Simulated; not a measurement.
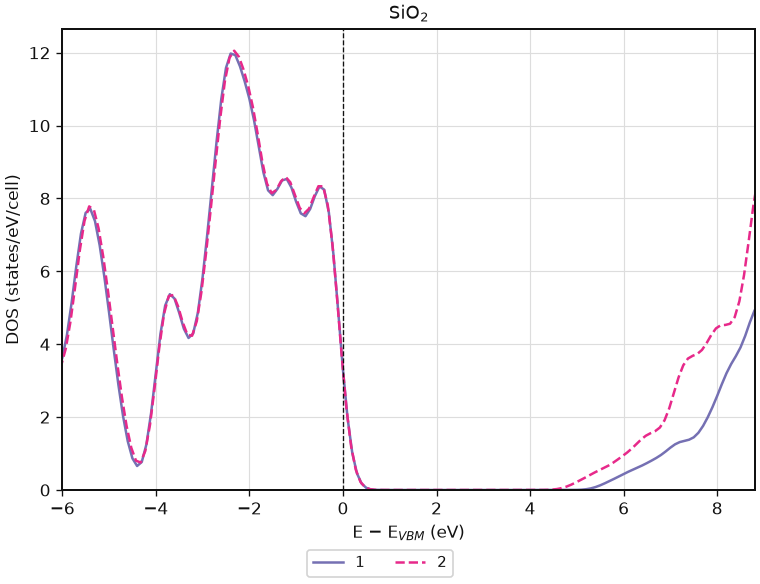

Total densities of states of SiO₂, space group I4_122 (No. 98), 12 atoms in the primitive cell (a = 5.676 Å, c = 11.320 Å (tetragonal axes)), by two methods on the same cell. The DOS curves are built from the levels of the k mesh with Gaussians 0.55 eV wide, which also blur the band edges; ripples of that width can come from the mesh. Each is counted from its own valence-band top.

**Which curve is which? The methods: PBEsol, r2SCAN.**

1 is r2SCAN; 2 is PBEsol. r2SCAN gives a gap of 5.46 eV and PBEsol gives a gap of 4.82 eV.

Settings. r2SCAN: built-in PAW, no spin polarisation, no spin-orbit coupling, 7×7×7 k mesh, 500 eV cutoff, Fermi-Dirac smearing of 0.05 eV. PBEsol: built-in PAW, no spin polarisation, no spin-orbit coupling, 7×7×7 k mesh, 420 eV cutoff, Fermi-Dirac smearing of 0.05 eV.

Gaps are the smallest over all k points computed. The cell is at −2 GPa in PBEsol and −4 GPa in r2SCAN. The PAW data sets were made with another functional. LDA, GGA and most meta-GGA functionals understate gaps. The usual form of SiO2 is α-quartz.

Wall time of the runs with 12 atoms in the input: PBEsol band structure, 33 s; r2SCAN band structure, 62 s. They ran on 4 threads of Arm Neoverse V2. Each time covers all that its run computed. The hosts were shared with other jobs. The program was a development build.
